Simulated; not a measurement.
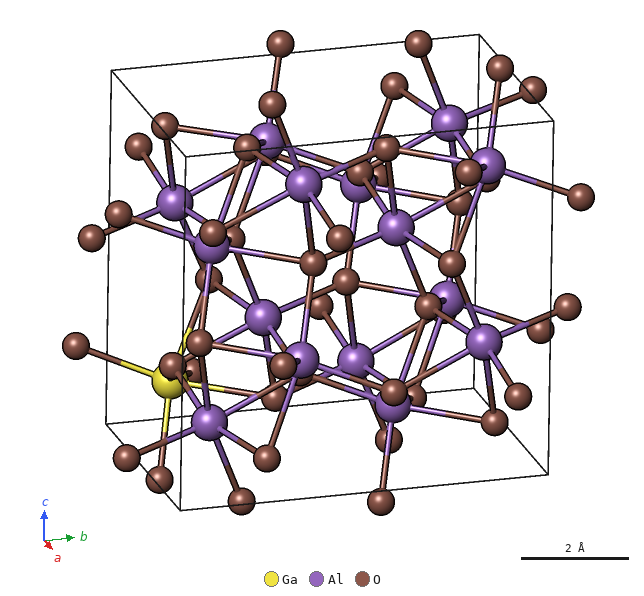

An orthographic ball-and-stick view of the structure, slightly off an axis. One simulation cell is framed, with atoms on its boundary repeated. Some neighbours outside the box are added.

Caption:

- Chemical formula Al15GaO24.
- Space group R3 (No. 146), lattice rhombohedral (trigonal R).
- Counting shared atoms by their share gives 15 Al, 1 Ga, 24 O, or 40 atoms.
- Ga is coordinated by six O in a distorted octahedral arrangement at about 1.9 to 2.1 Å. Al is coordinated by six O in a distorted octahedral arrangement at about 1.8 to 2.0 Å. Not all metal-metal contacts are counted.
- By contacts within bonding range, the coordination numbers are O 4. Not all metal-metal contacts are counted.
- The bonds build a three-dimensional framework.

The structure comes from a structure listed in the Materials Project, repeated into a supercell with a point defect put in. The atoms were relaxed in a fixed cell with the program, DFT PBEsol, scalar-relativistic, plane waves, PAW.

The PBEsol relaxation behind this (40 atoms in its input) took 12 s of wall time on 8 threads of Arm Neoverse V2, with a peak memory of 0.8 GiB. The host was shared, so the time is rough. The program was a development build.
